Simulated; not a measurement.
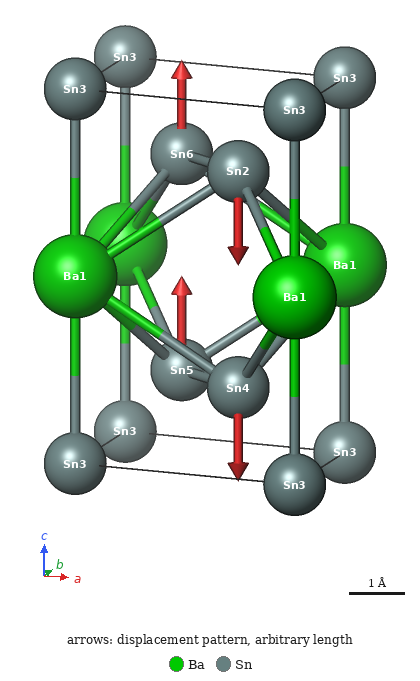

The lowest optical mode of a crystal of BaSn5, space group P6/mmm (No. 191), at the zone centre. Displacements are drawn as red arrows; their common scale and sign are arbitrary. A ball-and-stick model of the cell of the calculation, seen slightly off an axis.

The calculation used DFT LDA, scalar-relativistic, plane waves, PAW. (plane-wave cutoff 420 eV; k-point mesh 12 × 12 × 6; occupations fermi dirac; smearing width 0.15 eV; no spin polarisation)

The frequencies depend somewhat on the k-mesh and the smearing.

Is this crystal at a minimum with respect to the drawn distortion?

Answer. Yes: this softest mode has a real frequency, and so have all others here. That speaks for this wave vector alone: the rest of the zone isn't judged here. This is the B₁g mode at 1.18 THz, the lowest optical level, silent by symmetry (neither infrared- nor Raman-active). The Ba and Sn (1a) atoms stay at rest; all motion is along c; atoms of one kind move against one another, with no net shift of their sublattice.

Timing: the LDA phonon run behind this needed 25 min of wall time on 2 threads of Intel Xeon Platinum 8375C (Ice Lake), with a peak memory of 4.8 GiB. Launch command: `dft run input.yaml --threads 2 --pin off --max-ram 6144MiB --backend cpu --events-out ev --progress --plain --runs-dir out`. The host was shared, and the program was a development build.
